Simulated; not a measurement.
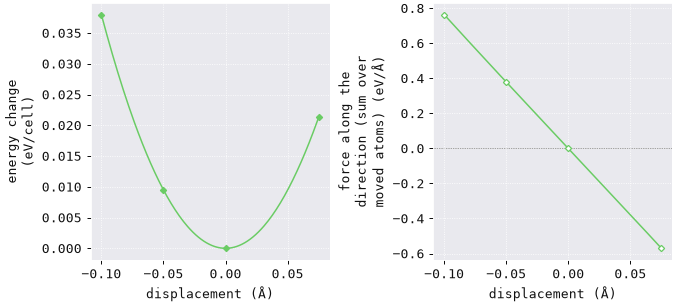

The figure shows the energy change and force along the direction (sum over moved atoms) against displacement for TiSi₂, space group Cmcm (No. 63).

Structure:
```xyz
6
Lattice="1.7738 -6.7803 0.0000 1.7738 6.7803 0.0000 0.0000 0.0000 3.5792" Properties=species:S:1:pos:R:3 pbc="T T T"
Ti    1.7738   -5.3811    2.6844
Ti    1.7738    5.3811    0.8948
Si    1.7738   -0.8021    2.6844
Si    1.7738    0.8021    0.8948
Si    1.7738    3.3925    2.6844
Si    1.7738   -3.3925    0.8948
```

Calculation: one atom of a crystal moved along a line, all else fixed, by plane-wave density functional theory with PAW datasets, free energies less that of the undisturbed cell; scalar-relativistic. Level: PBE, no spin polarisation.

- wave cutoff: 420 eV
- k mesh: 14×14×14
- occupations: Gaussian
- smearing width: 0.15 eV
- k shift: (0, 0, 0) (mesh steps)
- start: relaxed
- moved atom: 5
- direction: (0, 0, 1) (Cartesian unit vector)

**Is the given structure stable along this path?**

Yes: the energy rises on both sides of the starting structure, which is therefore a minimum along this path.

**Read off the course of the force along the direction (sum over moved atoms).**

It falls from 0.76 eV/Å at displacement −0.100 Å to −0.57 eV/Å at 0.075 Å, and changes sign near 0.000 Å.

Timing: 4 of the runs behind this (PBE single point; inputs of 6 atoms) took 23 to 61 s of wall time each, on one thread of AMD EPYC 9R45 (Zen 5). Launch command: `dft run input.yaml --threads 1 --pin off --max-ram 2560MiB --backend cpu --events-out ev --progress --plain --runs-dir out`. The hosts were shared with other jobs. The program was a development build.
